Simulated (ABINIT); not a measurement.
Run report: Ti, geometry relaxation (part 3 of 3)

The same run, continued: Ti (P6₃/mmc, 2 atoms in the cell); Kohn-Sham DFT of a periodic cell, LDA, JTH PAW LDA v2.0, no spin polarisation (ABINIT 10.8.3); cutoff 408.17 eV, 10×10×6 k-mesh, fermi-dirac of 0.05 eV. The structure derives from an entry of the Crystallography Open Database.

Geometry of the input (Å; fractional positions):
```
2.9500  0.0000  0.0000
-1.4750  2.5548  0.0000
0.0000  0.0000  4.6800
Ti 0.6667  0.3333  0.7500
Ti 0.3333  0.6667  0.2500
```

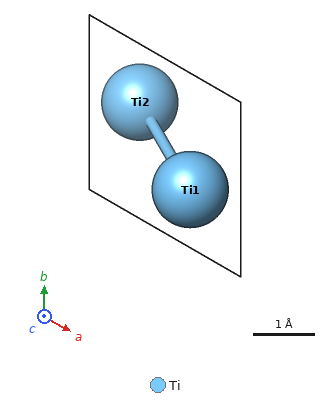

**Figure 1.** The geometry at step 3 of the log (ball-and-stick view of the cell of the calculation, along the c axis; atoms are numbered from 1 in the order of the input).

The program's output, continued
```
     iter   Etot(hartree)      deltaE(h)  residm     nres2
 ETOT  1  -117.45489565303    -1.175E+02 7.655E-03 1.053E-02
 ETOT  2  -117.45486792735     2.773E-05 9.143E-04 3.132E-04
 ETOT  3  -117.45486740732     5.200E-07 1.557E-04 2.319E-05
 ETOT  4  -117.45486736949     3.783E-08 6.171E-06 1.067E-06
 ETOT  5  -117.45486737073    -1.239E-09 5.791E-06 2.858E-08
 ETOT  6  -117.45486737082    -8.737E-11 4.906E-06 4.643E-09
 ETOT  7  -117.45486737081     5.073E-12 4.539E-06 7.964E-11

 At SCF step    7       nres2   =  7.96E-11 < tolvrs=  1.00E-09 =>converged.

 Cartesian components of stress tensor (hartree/bohr^3)
  sigma(1 1)= -1.36516535E-06  sigma(3 2)=  0.00000000E+00
  sigma(2 2)= -1.36516621E-06  sigma(3 1)=  0.00000000E+00
  sigma(3 3)= -7.48570634E-07  sigma(2 1)=  0.00000000E+00

--- !ResultsGS
iteration_state: {dtset: 1, itime: 6, icycle: 1, }
comment   : Summary of ground state results
lattice_vectors:
- [  5.4226358,   0.0000000,   0.0000000, ]
- [ -2.7113179,   4.6961404,   0.0000000, ]
- [  0.0000000,   0.0000000,   8.5522288, ]
lattice_lengths: [   5.42264,    5.42264,    8.55223, ]
lattice_angles: [ 90.000,  90.000, 120.000, ] # degrees, (23, 13, 12)
lattice_volume:   2.1778643E+02
convergence: {deltae:  5.073E-12, res2:  7.964E-11, residm:  4.539E-06, diffor: null, }
etotal    :  -1.17454867E+02
entropy   :   0.00000000E+00
fermie    :   3.05631043E-01
cartesian_stress_tensor: # hartree/bohr^3
- [ -1.36516535E-06,   0.00000000E+00,   0.00000000E+00, ]
- [  0.00000000E+00,  -1.36516621E-06,   0.00000000E+00, ]
- [  0.00000000E+00,   0.00000000E+00,  -7.48570634E-07, ]
pressure_GPa:   3.4118E-02
xred      :
- [  6.6667E-01,   3.3333E-01,   7.5000E-01, Ti]
- [  3.3333E-01,   6.6667E-01,   2.5000E-01, Ti]
cartesian_forces: # hartree/bohr
- [ -7.44834796E-29,  -4.30030570E-29,  -0.00000000E+00, ]
- [  7.44834796E-29,   4.30030570E-29,  -0.00000000E+00, ]
force_length_stats: {min:   8.60061140E-29, max:   8.60061140E-29, mean:   8.60061140E-29, }
...

 Integrated electronic density in atomic spheres:
 ------------------------------------------------
 Atom  Sphere_radius  Integrated_density
    1        2.30803         10.26883237
    2        2.30803         10.26883237

---OUTPUT-----------------------------------------------------------------------

 Cartesian coordinates (xcart) [bohr]
  2.71131790354824E+00  1.56538012149908E+00  6.41417162804638E+00
  2.59820856502347E-16  3.13076024299815E+00  2.13805720934879E+00
 Reduced coordinates (xred)
  6.66666666666666E-01  3.33333333333333E-01  7.50000000000000E-01
  3.33333333333333E-01  6.66666666666666E-01  2.50000000000000E-01
 Cartesian forces (fcart) [Ha/bohr]; max,rms= 7.44835E-29 4.96557E-29 (free atoms)
 -7.44834795920810E-29 -4.30030569919304E-29 -0.00000000000000E+00
  7.44834795920810E-29  4.30030569919304E-29 -0.00000000000000E+00
 Gradient of E wrt nuclear positions in reduced coordinates (gred)
  4.03896783473158E-28  6.05904975379982E-45  0.00000000000000E+00
 -4.03896783473158E-28 -6.05904975379982E-45 -0.00000000000000E+00
 Scale of Primitive Cell (acell) [bohr]
  5.42263580709648E+00  5.42263580716623E+00  8.55222883739518E+00
 Real space primitive translations (rprimd) [bohr]
  5.42263580709648E+00  0.00000000000000E+00  0.00000000000000E+00
 -2.71131790354824E+00  4.69614036449723E+00  0.00000000000000E+00
  0.00000000000000E+00  0.00000000000000E+00  8.55222883739518E+00
 Unitary Cell Volume (ucvol) [Bohr^3]=  2.17786431925083E+02
 Angles (23,13,12)= [degrees]
  9.00000000000000E+01  9.00000000000000E+01  1.19999999999574E+02
 Lengths [Bohr]
  5.42263580709648E+00  5.42263580716623E+00  8.55222883739518E+00
 Stress tensor in cartesian coordinates (strten) [Ha/bohr^3]
 -1.36516534751663E-06  0.00000000000000E+00  0.00000000000000E+00
  0.00000000000000E+00 -1.36516621086075E-06  0.00000000000000E+00
  0.00000000000000E+00  0.00000000000000E+00 -7.48570633729573E-07
 Total energy (etotal) [Ha]= -1.17454867370811E+02

 Difference of energy with previous step (new-old):
           Absolute (Ha)=-2.04525E-06
           Relative     =-1.74131E-08

--- Iteration: ( 7/60) Internal Cycle: (1/1)
--------------------------------------------------------------------------------

---SELF-CONSISTENT-FIELD CONVERGENCE--------------------------------------------

--- !BeginCycle
iteration_state: {dtset: 1, itime: 7, icycle: 1, }
solver: {iscf: 17, nstep: 100, nline: 4, wfoptalg: 10, }
tolerances: {tolvrs: 1.00E-09, }
...

     iter   Etot(hartree)      deltaE(h)  residm     nres2
 ETOT  1  -117.45486822784    -1.175E+02 3.836E-06 2.272E-04
 ETOT  2  -117.45486753513     6.927E-07 3.973E-06 3.748E-05
 ETOT  3  -117.45486741154     1.236E-07 4.464E-06 9.401E-07
 ETOT  4  -117.45486741266    -1.117E-09 2.941E-06 3.802E-08
 ETOT  5  -117.45486741271    -5.130E-11 4.433E-06 6.704E-10

 At SCF step    5       nres2   =  6.70E-10 < tolvrs=  1.00E-09 =>converged.

 Cartesian components of stress tensor (hartree/bohr^3)
  sigma(1 1)= -3.03438856E-07  sigma(3 2)=  0.00000000E+00
  sigma(2 2)= -3.03439719E-07  sigma(3 1)=  0.00000000E+00
  sigma(3 3)= -2.72372823E-07  sigma(2 1)=  0.00000000E+00

--- !ResultsGS
iteration_state: {dtset: 1, itime: 7, icycle: 1, }
comment   : Summary of ground state results
lattice_vectors:
- [  5.4233132,   0.0000000,   0.0000000, ]
- [ -2.7116566,   4.6967270,   0.0000000, ]
- [  0.0000000,   0.0000000,   8.5519454, ]
lattice_lengths: [   5.42331,    5.42331,    8.55195, ]
lattice_angles: [ 90.000,  90.000, 120.000, ] # degrees, (23, 13, 12)
lattice_volume:   2.1783363E+02
convergence: {deltae: -5.130E-11, res2:  6.704E-10, residm:  4.433E-06, diffor: null, }
etotal    :  -1.17454867E+02
entropy   :   0.00000000E+00
fermie    :   3.05544004E-01
cartesian_stress_tensor: # hartree/bohr^3
- [ -3.03438856E-07,   0.00000000E+00,   0.00000000E+00, ]
- [  0.00000000E+00,  -3.03439719E-07,   0.00000000E+00, ]
- [  0.00000000E+00,   0.00000000E+00,  -2.72372823E-07, ]
pressure_GPa:   8.6228E-03
xred      :
- [  6.6667E-01,   3.3333E-01,   7.5000E-01, Ti]
- [  3.3333E-01,   6.6667E-01,   2.5000E-01, Ti]
cartesian_forces: # hartree/bohr
- [  4.96494507E-29,   2.86651237E-29,  -0.00000000E+00, ]
- [ -4.96494507E-29,  -2.86651237E-29,  -0.00000000E+00, ]
force_length_stats: {min:   5.73302474E-29, max:   5.73302474E-29, mean:   5.73302474E-29, }
...

 Integrated electronic density in atomic spheres:
 ------------------------------------------------
 Atom  Sphere_radius  Integrated_density
    1        2.30803         10.26893675
    2        2.30803         10.26893675

---OUTPUT-----------------------------------------------------------------------

 Cartesian coordinates (xcart) [bohr]
  2.71165661039142E+00  1.56557567398617E+00  6.41395902966097E+00
  3.76885088789395E-17  3.13115134797233E+00  2.13798634322032E+00
 Reduced coordinates (xred)
  6.66666666666666E-01  3.33333333333333E-01  7.50000000000000E-01
  3.33333333333333E-01  6.66666666666666E-01  2.50000000000000E-01
 Cartesian forces (fcart) [Ha/bohr]; max,rms= 4.96495E-29 3.30996E-29 (free atoms)
  4.96494506870048E-29  2.86651237187676E-29 -0.00000000000000E+00
 -4.96494506870048E-29 -2.86651237187676E-29 -0.00000000000000E+00
 Gradient of E wrt nuclear positions in reduced coordinates (gred)
 -2.69264522315439E-28  2.04158384025820E-44 -0.00000000000000E+00
  2.69264522315439E-28 -2.04158384025820E-44  0.00000000000000E+00
 Scale of Primitive Cell (acell) [bohr]
  5.42331322078284E+00  5.42331322085260E+00  8.55194537288130E+00
 Real space primitive translations (rprimd) [bohr]
  5.42331322078284E+00  0.00000000000000E+00  0.00000000000000E+00
 -2.71165661039142E+00  4.69672702195850E+00  0.00000000000000E+00
  0.00000000000000E+00  0.00000000000000E+00  8.55194537288130E+00
 Unitary Cell Volume (ucvol) [Bohr^3]=  2.17833628175967E+02
 Angles (23,13,12)= [degrees]
  9.00000000000000E+01  9.00000000000000E+01  1.19999999999574E+02
 Lengths [Bohr]
  5.42331322078284E+00  5.42331322085260E+00  8.55194537288130E+00
 Stress tensor in cartesian coordinates (strten) [Ha/bohr^3]
 -3.03438855719235E-07  0.00000000000000E+00  0.00000000000000E+00
  0.00000000000000E+00 -3.03439718744164E-07  0.00000000000000E+00
  0.00000000000000E+00  0.00000000000000E+00 -2.72372822608669E-07
 Total energy (etotal) [Ha]= -1.17454867412708E+02

 Difference of energy with previous step (new-old):
           Absolute (Ha)=-4.18970E-08
           Relative     =-3.56707E-10

 At Broyd/MD step   7, gradients are converged :
  max grad (force/stress) = 3.0344E-05 < tolmxf= 5.0000E-05 ha/bohr (free atoms)

================================================================================

 ----iterations are completed or convergence reached----

 Mean square residual over all n,k,spin=   91.464E-10; max=  44.330E-07
 reduced coordinates (array xred) for    2 atoms
       0.666666666667      0.333333333333      0.750000000000
       0.333333333333      0.666666666667      0.250000000000
 rms dE/dt=  1.5546E-28; max dE/dt=  2.6926E-28; dE/dt below (all hartree)
    1      -0.000000000000      0.000000000000      0.000000000000
    2       0.000000000000      0.000000000000      0.000000000000

 cartesian coordinates (angstrom) at end:
    1      1.43494688104013     0.82846696805554     3.39412094785949
    2      0.00000000000000     1.65693393611108     1.13137364928650

 cartesian forces (hartree/bohr) at end:
    1      0.00000000000000     0.00000000000000    -0.00000000000000
    2     -0.00000000000000    -0.00000000000000    -0.00000000000000
 frms,max,avg= 3.3099634E-29 4.9649451E-29   0.000E+00  0.000E+00  0.000E+00 h/b

 cartesian forces (eV/Angstrom) at end:
    1      0.00000000000000     0.00000000000000    -0.00000000000000
    2     -0.00000000000000    -0.00000000000000    -0.00000000000000
 frms,max,avg= 1.7020516E-27 2.5530774E-27   0.000E+00  0.000E+00  0.000E+00 e/A
 length scales=  5.423313220783  5.423313220853  8.551945372881 bohr
              =  2.869893762080  2.869893762117  4.525494597146 angstroms
 Fermi (or HOMO) energy (hartree) =   0.30554   Average Vxc (hartree)=  -0.42347
 Eigenvalues (hartree) for nkpt=  56  k points:
 kpt#   1, nband= 16, wtk=  0.00167, kpt=  0.0000  0.0000  0.0000 (reduced coord)
  -1.75665   -1.74939   -0.91229   -0.88170   -0.88170   -0.87796   -0.87683   -0.87683
   0.07500    0.20037    0.33438    0.33438    0.34084    0.34799    0.35521    0.35521
      occupation numbers for kpt#   1
   2.00000    2.00000    2.00000    2.00000    2.00000    2.00000    2.00000    2.00000
   2.00000    2.00000    0.00000    0.00000    0.00000    0.00000    0.00000    0.00000
 prteigrs : prtvol=0 or 1, do not print more k-points.

 Fermi (or HOMO) energy (eV) =   8.31428   Average Vxc (eV)= -11.52324
 Eigenvalues (   eV  ) for nkpt=  56  k points:
 kpt#   1, nband= 16, wtk=  0.00167, kpt=  0.0000  0.0000  0.0000 (reduced coord)
 -47.80094  -47.60321  -24.82466  -23.99235  -23.99235  -23.89063  -23.85965  -23.85965
   2.04083    5.45224    9.09903    9.09903    9.27462    9.46937    9.66572    9.66572
 prteigrs : prtvol=0 or 1, do not print more k-points.

--- !EnergyTerms
iteration_state     : {dtset: 1, itime: 7, icycle: 1, }
comment             : Components of total free energy in Hartree
kinetic             :  1.55958823558232E+01
hartree             :  2.19733218904600E+01
xc                  : -6.49519531337484E+00
Ewald energy        : -8.70712809228273E+01
psp_core            :  5.48051605052928E+00
local_psp           : -6.64911667809002E+01
PAW spherical_terms : -4.46282199700293E-01
internal            : -1.17454204919990E+02
'-kT*entropy'       : -6.69007817642435E-04
total_energy        : -1.17454873927808E+02
total_energy_eV     : -3.19610994092258E+03
...

--- !EnergyTermsDC
iteration_state     : {dtset: 1, itime: 7, icycle: 1, }
comment             : '"Double-counting" decomposition of free energy'
band_energy         : -1.57665053451084E+01
Ewald energy        : -8.70712809228273E+01
psp_core            :  5.48051605052928E+00
xc_dc               : -2.11638147404654E+01
PAW spherical_terms :  1.06688655298163E+00
internal            : -1.17454198404890E+02
'-kT*entropy'       : -6.69007817642435E-04
total_energy_dc     : -1.17454867412708E+02
total_energy_dc_eV  : -3.19610976363768E+03
...

--- !EnergyTermsWithPAWCore
iteration_state     : {dtset: 1, itime: 7, icycle: 1, }
comment             : 'Components of total free energy, including PAW core contributions'
Total energy        : -1.70399903613067E+03
Total energy DC     : -1.70399902961557E+03
Total energy (eV)   : -4.63681759349309E+04
Total energy DC (eV): -4.63681757576460E+04
...

 Cartesian components of stress tensor (hartree/bohr^3)
  sigma(1 1)= -3.03438856E-07  sigma(3 2)=  0.00000000E+00
  sigma(2 2)= -3.03439719E-07  sigma(3 1)=  0.00000000E+00
  sigma(3 3)= -2.72372823E-07  sigma(2 1)=  0.00000000E+00

-Cartesian components of stress tensor (GPa)         [Pressure=  8.6228E-03 GPa]
- sigma(1 1)= -8.92747936E-03  sigma(3 2)=  0.00000000E+00
- sigma(2 2)= -8.92750475E-03  sigma(3 1)=  0.00000000E+00
- sigma(3 3)= -8.01348511E-03  sigma(2 1)=  0.00000000E+00

== END DATASET(S) ==============================================================
================================================================================

 -outvars: echo values of variables after computation  --------
            acell      5.4233132208E+00  5.4233132209E+00  8.5519453729E+00 Bohr
           etotal     -1.1745486741E+02
            fcart      4.9649450687E-29  2.8665123719E-29 -0.0000000000E+00
                      -4.9649450687E-29 -2.8665123719E-29 -0.0000000000E+00
            rprim      1.0000000000E+00  0.0000000000E+00  0.0000000000E+00
                      -4.9999999999E-01  8.6602540379E-01  0.0000000000E+00
                       0.0000000000E+00  0.0000000000E+00  1.0000000000E+00
           strten     -3.0343885572E-07 -3.0343971874E-07 -2.7237282261E-07
                       0.0000000000E+00  0.0000000000E+00  0.0000000000E+00
           xangst      1.4349468810E+00  8.2846696806E-01  3.3941209479E+00
                       1.9943899998E-17  1.6569339361E+00  1.1313736493E+00
             xred      6.6666666667E-01  3.3333333333E-01  7.5000000000E-01
                       3.3333333333E-01  6.6666666667E-01  2.5000000000E-01
 Calculation completed.
```

Trajectory as extended XYZ (Å, eV, eV/Å), 7 frames, from step=0 to step=6
```
2
Lattice="2.9500 0.0000 0.0000 -1.4750 2.5548 0.0000 0.0000 0.0000 4.6800" Properties=species:S:1:pos:R:3:forces:R:3 step=0 energy=-3196.01439
Ti    1.4750    0.8516    3.5100    0.0000   0.0000   0.0000
Ti    0.0000    1.7032    1.1700    0.0000   0.0000   0.0000
2
Lattice="2.9221 0.0000 0.0000 -1.4611 2.5306 0.0000 0.0000 0.0000 4.6324" Properties=species:S:1:pos:R:3:forces:R:3 step=1 energy=-3196.06614
Ti    1.4611    0.8435    3.4743    0.0000   0.0000   0.0000
Ti    0.0000    1.6871    1.1581    0.0000   0.0000   0.0000
2
Lattice="2.8617 0.0000 0.0000 -1.4308 2.4783 0.0000 0.0000 0.0000 4.5264" Properties=species:S:1:pos:R:3:forces:R:3 step=2 energy=-3196.10931
Ti    1.4308    0.8261    3.3948    0.0000   0.0000   0.0000
Ti    0.0000    1.6522    1.1316    0.0000   0.0000   0.0000
2
Lattice="2.8673 0.0000 0.0000 -1.4336 2.4831 0.0000 0.0000 0.0000 4.5346" Properties=species:S:1:pos:R:3:forces:R:3 step=3 energy=-3196.10969
Ti    1.4336    0.8277    3.4010    0.0000   0.0000   0.0000
Ti    0.0000    1.6554    1.1337    0.0000   0.0000   0.0000
2
Lattice="2.8674 0.0000 0.0000 -1.4337 2.4833 0.0000 0.0000 0.0000 4.5334" Properties=species:S:1:pos:R:3:forces:R:3 step=4 energy=-3196.10971
Ti    1.4337    0.8278    3.4001    0.0000   0.0000   0.0000
Ti    0.0000    1.6555    1.1334    0.0000   0.0000   0.0000
2
Lattice="2.8695 0.0000 0.0000 -1.4348 2.4851 0.0000 0.0000 0.0000 4.5256" Properties=species:S:1:pos:R:3:forces:R:3 step=5 energy=-3196.10976
Ti    1.4348    0.8284    3.3942    0.0000   0.0000   0.0000
Ti    0.0000    1.6567    1.1314    0.0000   0.0000   0.0000
2
Lattice="2.8699 0.0000 0.0000 -1.4349 2.4854 0.0000 0.0000 0.0000 4.5255" Properties=species:S:1:pos:R:3:forces:R:3 step=6 energy=-3196.10976
Ti    1.4349    0.8285    3.3941    0.0000   0.0000   0.0000
Ti    0.0000    1.6569    1.1314    0.0000   0.0000   0.0000
```

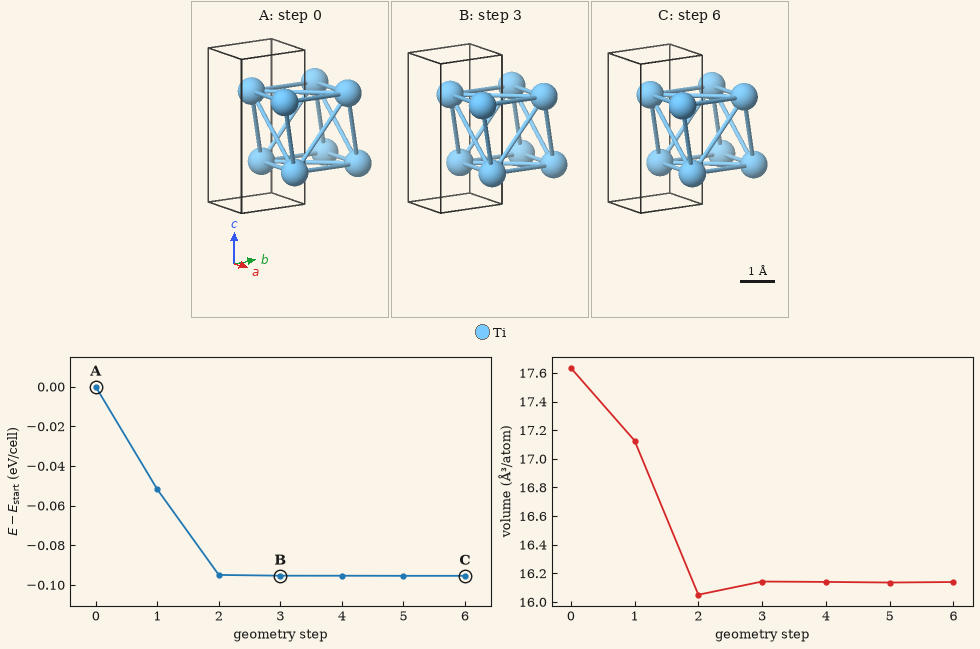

**Figure 2.** Frames of the relaxation (ball-and-stick view of the cell of the calculation, repeated 2 × 2 × 1, seen slightly off an axis) above the curves, on which the letters mark them (steps are counted from 0).

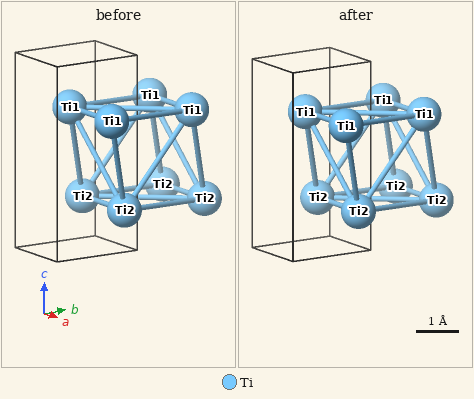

**Figure 3.** Before (left) and after (right) the relaxation, at one scale (ball-and-stick view of the cell of the calculation, repeated 2 × 2 × 1, seen slightly off an axis). After 6 geometry steps the energy has fallen by 95.4 meV per cell of the calculation. All forces vanish by symmetry, so only the cell relaxes. The atoms keep their places relative to the cell (all moves are under 0.005 Å). The volume changes by −8.5 %, with a = b 2.950 → 2.870 Å (−2.7 %), c 4.680 → 4.525 Å (−3.3 %). Among the contacts that change: Ti1–Ti2 2.894 → 2.805 Å, Ti1–Ti1 2.950 → 2.870 Å. The space group stays P6_3/mmc (No. 194). (Atoms are counted from 1 in the order of the input.)

Key numbers

- outcome: converged
- space group (tolerance 0.01 Å): P6₃/mmc (194)
- electrons treated: 24
- free energy: −3196.1098 eV
- Fermi energy: 8.314 eV
- gap on the k-point mesh: none (metallic)
- pressure: 0.01 GPa
- final volume: 32.28 Å³
- largest force (length of the vector) at the end: under 0.001 eV/Å
- final cell: a = 2.870 Å, b = 2.870 Å, c = 4.525 Å, α = 90.00°, β = 90.00°, γ = 120.00°
- hardware: 1 thread of AMD EPYC (Zen 5), 32 GiB of memory available, shared host
